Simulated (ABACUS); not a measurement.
HgS: geometry relaxation (part 2 of 2)

HgS (2 atoms in the cell); Kohn-Sham DFT of a periodic cell, PBE, SPMS ONCV 1.0 PBE, no spin polarisation (ABACUS 3.10.1); cutoff 1360.57 eV, 7×7×7 k-mesh, fermi-dirac of 0.05 eV. The structure derives from a Materials Project entry. The settings are looser than a standard set-up, so the numbers are not reference values.

Geometry of the input (Å; fractional positions):
```
0.0000  2.7908  2.7908
2.7908  0.0000  2.7908
2.7908  2.7908  0.0000
Hg 0.0000  0.0000  0.0000
S  0.5000  0.5000  0.5000
```

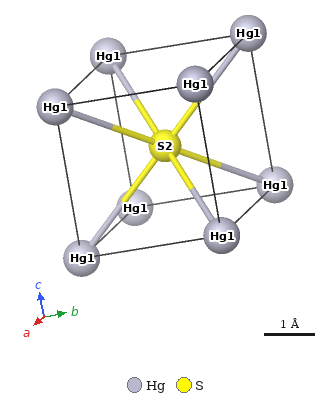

Fig. 1: The geometry at step 1 of the log (ball-and-stick view of the cell of the calculation, seen slightly off an axis; atoms are numbered from 1 in the order of the input).

The program's output, continued
```
 LCAO ALGORITHM --------------- ION=   1  ELEC=   8--------------------------------

 Density error is 9.24216417245e-09
----------------------------------------------------------
     Energy           Rydberg                 eV
----------------------------------------------------------
 E_KohnSham     -348.6431220910      -4743.5330289474
 E_KS(sigma->0) -348.6427840679      -4743.5284299075
 E_Harris       -348.6431222714      -4743.5330314012
 E_band         -31.5810441613       -429.6821493834
 E_one_elec     -166.9538753980      -2271.5240085952
 E_Hartree      90.6749369357        1233.6958081158
 E_xc           -58.0452101200       -789.7455992392
 E_Ewald        -214.3182974625      -2915.9500311489
 E_entropy(-TS) -0.0006760462        -0.0091980799
 E_descf        0.0000000000         0.0000000000
 E_exx          0.0000000000         0.0000000000
 E_Fermi        0.8664573157         11.7887565673
----------------------------------------------------------

 charge density convergence is achieved
 final etot is -4743.5330289 eV
 EFERMI = 11.788756567 eV

 STATE ENERGY(eV) AND OCCUPATIONS    NSPIN == 1
[... levels at 20 further k points ...]

 correction force for each atom along direction 1 is 3.15255e-14
 correction force for each atom along direction 2 is -3.34389e-14
 correction force for each atom along direction 3 is -2.62360e-14
------------------------------------------------------------------------------------------
 TOTAL-FORCE (eV/Angstrom)
------------------------------------------------------------------------------------------
                       Hg1         0.0000000000         0.0000000000         0.0000000000
                        S1         0.0000000000         0.0000000000         0.0000000000
------------------------------------------------------------------------------------------

----------------------------------------------------------------
 TOTAL-STRESS (KBAR)
----------------------------------------------------------------
       107.5396130249        -0.0000000000        -0.0000000000
        -0.0000000000       107.5396130249         0.0000000000
        -0.0000000000         0.0000000000       107.5396130249
----------------------------------------------------------------
 TOTAL-PRESSURE: 107.539613 KBAR

 Largest gradient in force is 0.000000 eV/A.
 Threshold is 0.010000 eV/A.

 Largest gradient in stress is 107.539613 kbar.
 Threshold is 1.000000 kbar.

 Relaxation is not converged yet!
CARTESIAN COORDINATES ( UNIT =       7.458253362200 Bohr ).
    atom                   x                   y                   z     mag                  vx                  vy                  vz
tauc_Hg1            0.0000000000        0.0000000000        0.0000000000  0.0000        0.0000000000        0.0000000000        0.0000000000
tauc_S1            0.7586869311        0.7586869311        0.7586869311  0.0000        0.0000000000        0.0000000000        0.0000000000

                          Volume (Bohr^3) = 362.350782
                             Volume (A^3) = 53.694782

 Lattice vectors: (Cartesian coordinate: in unit of a_0)
            +0.000000           +0.758687           +0.758687
            +0.758687           +0.000000           +0.758687
            +0.758687           +0.758687           -0.000000
 Reciprocal vectors: (Cartesian coordinate: in unit of 2 pi/a_0)
            -0.659033           +0.659033           +0.659033
            +0.659033           -0.659033           +0.659033
            +0.659033           +0.659033           -0.659033

 -------------------------------------------
 STEP OF RELAXATION : 2
 -------------------------------------------

[... set-up of the moved cell ...]

 LCAO ALGORITHM --------------- ION=   2  ELEC=   1--------------------------------

 Density error is 0.008914789924
----------------------------------------------------------
     Energy           Rydberg                 eV
----------------------------------------------------------
 E_KohnSham     -348.6591965492      -4743.7517331709
 E_Harris       -348.9341452516      -4747.4926021821
 E_Fermi        0.6203807387         8.4407129760
----------------------------------------------------------

[... 5 further cycles ...]
 LCAO ALGORITHM --------------- ION=   2  ELEC=   7--------------------------------

 Density error is 0.000000059214
----------------------------------------------------------
     Energy           Rydberg                 eV
----------------------------------------------------------
 E_KohnSham     -348.6591804498      -4743.7515141273
 E_KS(sigma->0) -348.6587655157      -4743.7458686600
 E_Harris       -348.6591827628      -4743.7515455976
 E_band         -37.1593451424       -505.5788278857
 E_one_elec     -190.7028164042      -2594.6449277452
 E_Hartree      99.6070824444        1355.2238823998
 E_xc           -57.8149799262       -786.6131567522
 E_Ewald        -199.7476366957      -2717.7060210950
 E_entropy(-TS) -0.0008298681        -0.0112909346
 E_descf        0.0000000000         0.0000000000
 E_exx          0.0000000000         0.0000000000
 E_Fermi        0.6069522050         8.2580084011
----------------------------------------------------------

 charge density convergence is achieved
 final etot is -4743.75151412730 eV
 EFERMI = 8.25800840107 eV

 STATE ENERGY(eV) AND OCCUPATIONS    NSPIN == 1
[... levels at 20 further k points ...]

 correction force for each atom along direction 1 is 0.000000
 correction force for each atom along direction 2 is 0.000000
 correction force for each atom along direction 3 is -0.000000
------------------------------------------------------------------------------------------
 TOTAL-FORCE (eV/Angstrom)
------------------------------------------------------------------------------------------
                       Hg1         0.0000000000         0.0000000000         0.0000000000
                        S1         0.0000000000         0.0000000000         0.0000000000
------------------------------------------------------------------------------------------

----------------------------------------------------------------
 TOTAL-STRESS (KBAR)
----------------------------------------------------------------
       -12.8338071247        -0.0000000000         0.0000000000
        -0.0000000000       -12.8338071247         0.0000000000
        -0.0000000000         0.0000000000       -12.8338071247
----------------------------------------------------------------
 TOTAL-PRESSURE: -12.833807 KBAR

 Largest gradient in force is 0.000000 eV/A.
 Threshold is 0.010000 eV/A.

 Largest gradient in stress is 12.833807 kbar.
 Threshold is 1.000000 kbar.

 Relaxation is not converged yet!
CARTESIAN COORDINATES ( UNIT =       7.458253362200 Bohr ).
    atom                   x                   y                   z     mag                  vx                  vy                  vz
tauc_Hg1            0.0000000000        0.0000000000        0.0000000000  0.0000        0.0000000000        0.0000000000        0.0000000000
tauc_S1            0.7484513180        0.7484513180        0.7484513180  0.0000        0.0000000000        0.0000000000        0.0000000000

                          Volume (Bohr^3) = 347.882086
                             Volume (A^3) = 51.550745

 Lattice vectors: (Cartesian coordinate: in unit of a_0)
            +0.000000           +0.748451           +0.748451
            +0.748451           +0.000000           +0.748451
            +0.748451           +0.748451           -0.000000
 Reciprocal vectors: (Cartesian coordinate: in unit of 2 pi/a_0)
            -0.668046           +0.668046           +0.668046
            +0.668046           -0.668046           +0.668046
            +0.668046           +0.668046           -0.668046

 -------------------------------------------
 STEP OF RELAXATION : 3
 -------------------------------------------

[... set-up of the moved cell ...]

 LCAO ALGORITHM --------------- ION=   3  ELEC=   1--------------------------------

 Density error is 0.010578892096
----------------------------------------------------------
     Energy           Rydberg                 eV
----------------------------------------------------------
 E_KohnSham     -348.6598174215      -4743.7601805724
 E_Harris       -348.3557184753      -4739.6227021478
 E_Fermi        0.6363599259         8.6581209710
----------------------------------------------------------

[... 5 further cycles ...]
 LCAO ALGORITHM --------------- ION=   3  ELEC=   7--------------------------------

 Density error is 0.000000047828
----------------------------------------------------------
     Energy           Rydberg                 eV
----------------------------------------------------------
 E_KohnSham     -348.6597974976      -4743.7599094930
 E_KS(sigma->0) -348.6594015840      -4743.7545228124
 E_Harris       -348.6597992881      -4743.7599338547
 E_band         -36.1792722539       -492.2442521457
 E_one_elec     -186.1960789631      -2533.3276191560
 E_Hartree      97.8688585432        1331.5741329435
 E_xc           -57.8524551647       -787.1230335301
 E_Ewald        -202.4793300858      -2754.8726163891
 E_entropy(-TS) -0.0007918272        -0.0107733613
 E_descf        0.0000000000         0.0000000000
 E_exx          0.0000000000         0.0000000000
 E_Fermi        0.6523837619         8.8761364450
----------------------------------------------------------

 charge density convergence is achieved
 final etot is -4743.75990949301 eV
 EFERMI = 8.87613644496 eV

 STATE ENERGY(eV) AND OCCUPATIONS    NSPIN == 1
 1/20 kpoint (Cartesian) = 0.00000 0.00000 0.00000 (1252 pws)
       1    -106.864622       0.005831
       2     -55.128924       0.005831
       3     -55.128924       0.005831
       4     -55.128924       0.005831
       5      -3.204224       0.005831
       6       1.573967       0.005831
       7       1.573967       0.005831
       8       1.573967       0.005831
       9       1.620399       0.005831
      10       1.620399       0.005831
      11       6.641036       0.005831
      12       8.279062       0.005831
      13       8.279062       0.005831
      14       8.279062       0.005831

 2/20 kpoint (Cartesian) = 0.09544 0.09544 0.09544 (1248 pws)
       1    -106.864622       0.046647
       2     -55.129032       0.046647
       3     -55.128943       0.046647
       4     -55.128943       0.046647
       5      -3.035250       0.046647
       6       1.555663       0.046647
       7       1.555663       0.046647
       8       1.560316       0.046647
       9       1.617482       0.046647
      10       1.617482       0.046647
      11       5.630105       0.046647
      12       8.393349       0.046644
      13       8.393349       0.046644
      14       9.369382       0.000002

 3/20 kpoint (Cartesian) = 0.19087 0.19087 0.19087 (1232 pws)
       1    -106.864622       0.046647
       2     -55.129275       0.046647
       3     -55.128985       0.046647
       4     -55.128985       0.046647
       5      -2.589231       0.046647
       6       1.442885       0.046647
       7       1.442885       0.046647
       8       1.493311       0.046647
       9       1.688476       0.046647
      10       1.688476       0.046647
      11       4.355943       0.046647
      12       8.647155       0.046174
      13       8.647155       0.046174
      14      10.897053       0.000000

 4/20 kpoint (Cartesian) = 0.28631 0.28631 0.28631 (1237 pws)
       1    -106.864623       0.046647
       2     -55.129471       0.046647
       3     -55.129019       0.046647
       4     -55.129019       0.046647
       5      -2.128500       0.046647
       6       1.354766       0.046647
       7       1.354766       0.046647
       8       1.356644       0.046647
       9       1.748444       0.046647
      10       1.748444       0.046647
      11       3.593602       0.046647
      12       8.848326       0.029648
      13       8.848326       0.029648
      14      11.982429       0.000000

 5/20 kpoint (Cartesian) = 0.00000 0.00000 0.19087 (1248 pws)
       1    -106.864622       0.034985
       2     -55.129028       0.034985
       3     -55.128969       0.034985
       4     -55.128969       0.034985
       5      -2.993172       0.034985
       6       1.511767       0.034985
       7       1.550087       0.034985
       8       1.608654       0.034985
       9       1.608654       0.034985
      10       1.638158       0.034985
      11       5.656693       0.034985
      12       8.159198       0.034985
      13       8.159198       0.034985
      14       9.732024       0.000000

 6/20 kpoint (Cartesian) = 0.09544 0.28631 0.09544 (1226 pws)
       1    -106.864622       0.139942
       2     -55.129208       0.139942
       3     -55.129016       0.139942
       4     -55.129008       0.139942
       5      -2.682287       0.139942
       6       1.439682       0.139942
       7       1.528553       0.139942
       8       1.558230       0.139942
       9       1.661337       0.139942
      10       1.703801       0.139942
      11       4.810396       0.139942
      12       8.182466       0.139942
      13       8.340040       0.139939
      14      10.484765       0.000000

[... levels at 14 further k points ...]

 correction force for each atom along direction 1 is 0.000000
 correction force for each atom along direction 2 is -0.000000
 correction force for each atom along direction 3 is -0.000000
------------------------------------------------------------------------------------------
 TOTAL-FORCE (eV/Angstrom)
------------------------------------------------------------------------------------------
                       Hg1         0.0000000000         0.0000000000         0.0000000000
                        S1         0.0000000000         0.0000000000         0.0000000000
------------------------------------------------------------------------------------------

----------------------------------------------------------------
 TOTAL-STRESS (KBAR)
----------------------------------------------------------------
         0.9470704004        -0.0000000000        -0.0000000000
         0.0000000000         0.9470704004         0.0000000000
        -0.0000000000         0.0000000000         0.9470704004
----------------------------------------------------------------
 TOTAL-PRESSURE: 0.947070 KBAR

 Largest gradient in force is 0.000000 eV/A.
 Threshold is 0.010000 eV/A.

 Largest gradient in stress is 0.947070 kbar.
 Threshold is 1.000000 kbar.

 Relaxation is converged!

 --------------------------------------------
 !FINAL_ETOT_IS -4743.7599094930073989 eV
 --------------------------------------------
```

File mulliken.txt
```
 2
CALCULATE THE MULLIkEN ANALYSIS FOR EACH ATOM
 Total charge:	26
Decomposed Mulliken populations
0                             Zeta of Hg              Spin 1
s                                      0              2.0000
s                                      1              1.4005
SUM OVER M+Zeta                                       3.4004

pz                                     0              2.0000
px                                     0              2.0000
py                                     0              2.0000
SUM OVER M                                            6.0000
SUM OVER M+Zeta                                       6.0000

dz^2                                   0              1.9925
dxz                                    0              1.9994
dyz                                    0              1.9977
dx^2-y^2                               0              1.9896
dxy                                    0              1.9992
SUM OVER M                                            9.9785
SUM OVER M+Zeta                                       9.9785

SUM OVER M+Zeta+L                                    19.3789

Total Charge on atom:                 Hg             19.3789


1                              Zeta of S              Spin 1
s                                      0              1.9829
SUM OVER M+Zeta                                       1.9829

pz                                     0              1.5225
px                                     0              1.8720
py                                     0              1.2437
SUM OVER M                                            4.6382
SUM OVER M+Zeta                                       4.6382

SUM OVER M+Zeta+L                                     6.6211

Total Charge on atom:                  S              6.6211
```

Trajectory as extended XYZ (Å, eV, eV/Å), 3 frames, from step=0 to step=2
```
2
Lattice="0.0000 2.7908 2.7908 2.7908 0.0000 2.7908 2.7908 2.7908 0.0000" Properties=species:S:1:pos:R:3:forces:R:3 step=0 energy=-4743.53303 pressure_GPa=10.75
Hg    0.0000    0.0000    0.0000    0.0000   0.0000   0.0000
S     2.7908    2.7908    2.7908    0.0000   0.0000   0.0000
2
Lattice="0.0000 2.9943 2.9943 2.9943 0.0000 2.9943 2.9943 2.9943 -0.0000" Properties=species:S:1:pos:R:3:forces:R:3 step=1 energy=-4743.75151 pressure_GPa=-1.28
Hg    0.0000    0.0000    0.0000    0.0000   0.0000   0.0000
S     2.9943    2.9943    2.9943    0.0000   0.0000   0.0000
2
Lattice="0.0000 2.9539 2.9539 2.9539 0.0000 2.9539 2.9539 2.9539 -0.0000" Properties=species:S:1:pos:R:3:forces:R:3 step=2 energy=-4743.75991 pressure_GPa=0.09
Hg    0.0000    0.0000    0.0000    0.0000   0.0000   0.0000
S     2.9539    2.9539    2.9539    0.0000   0.0000   0.0000
```

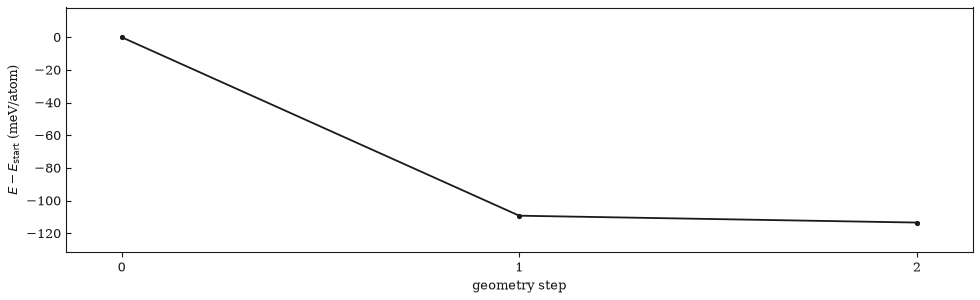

Fig. 2: Progress of the relaxation, step by step (steps are counted from 0).

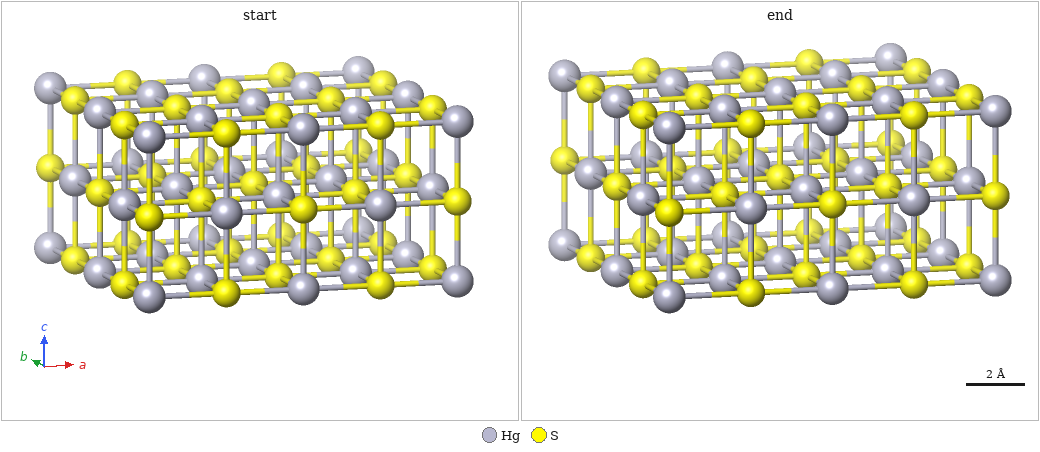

Fig. 3: Before (left) and after (right) the relaxation, at one scale (ball-and-stick view of the cell 4 times as large as that of the calculation, set on its symmetry axes, repeated 2 × 2 × 1, seen slightly off an axis). The atoms keep their places relative to the cell (all moves are under 0.005 Å). The drawn cell changes as follows: a = b = c 5.582 → 5.908 Å (+5.8 %); the volume changes by +18.6 %. Among the contacts that change: Hg1–S2 2.791 → 2.954 Å. The space group stays Fm-3m (No. 225). The energy falls by 113 meV per atom in 2 geometry steps. All forces vanish by symmetry, so only the cell relaxes. The pressure goes from 10.75 to 0.09 GPa. (Atoms are counted from 1 in the order of the input.)

Summary

| quantity | value |
| --- | --- |
| outcome | converged |
| space group (tolerance 0.01 Å) | Fm-3m (225) |
| electrons treated | 26 |
| free energy | −4743.7599 eV |
| Fermi energy | 8.876 eV |
| pressure | 0.09 GPa |
| final volume | 51.55 Å³ |
| largest force (length of the vector) at the end | under 0.001 eV/Å |
| final cell | a = 4.178 Å, b = 4.178 Å, c = 4.178 Å, α = 60.00°, β = 60.00°, γ = 60.00° |

Remarks

The settings depart from the standard set-up of this series, which can bear on the numbers. Points of doubt noted for this run: home made orbitals. Spin–orbit coupling is left out, which matters for Hg.

Hardware used: 4 MPI ranks of Intel Xeon Platinum 8488C (Sapphire Rapids). The host was shared with other jobs.
